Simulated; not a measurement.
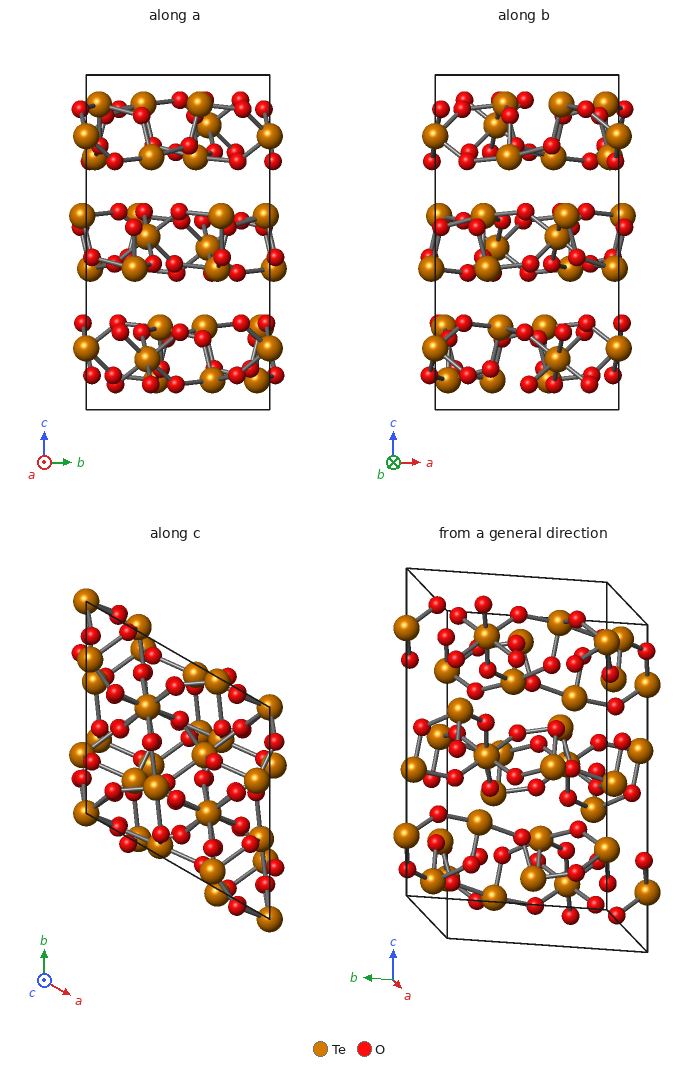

The image is a ball-and-stick drawing of a crystal, viewed along the a axis, along the b axis, along the c axis and from a general direction. The conventional unit cell is outlined; an atom on or near a face, edge or corner is repeated at each equivalent position.

The composition is Te4O9.

Q: How many neighbours does O have, and of what kind?

A: Each O has two Te in a bent arrangement.

Q: Is the bonded network molecular, chain-like, layered or three-dimensional?

A: The bonds build Te4O9 layers parallel to (001).

Starting structure: a structure listed in the Materials Project. Earlier steps of the study may have refined or changed the cell and positions. A calculation with the program used it as input.

At this level of theory the cell isn't at rest (compressed, at 7 GPa), so its distances can differ from those at equilibrium, the more so the softer the solid.

Cost: the PBE single point behind this (26 atoms in its input) took 2.3 s of wall time on 4 threads of AMD EPYC 9B45 (Zen 5), with a peak memory of 1.4 GiB. The host was shared with other jobs. The program was a development build.
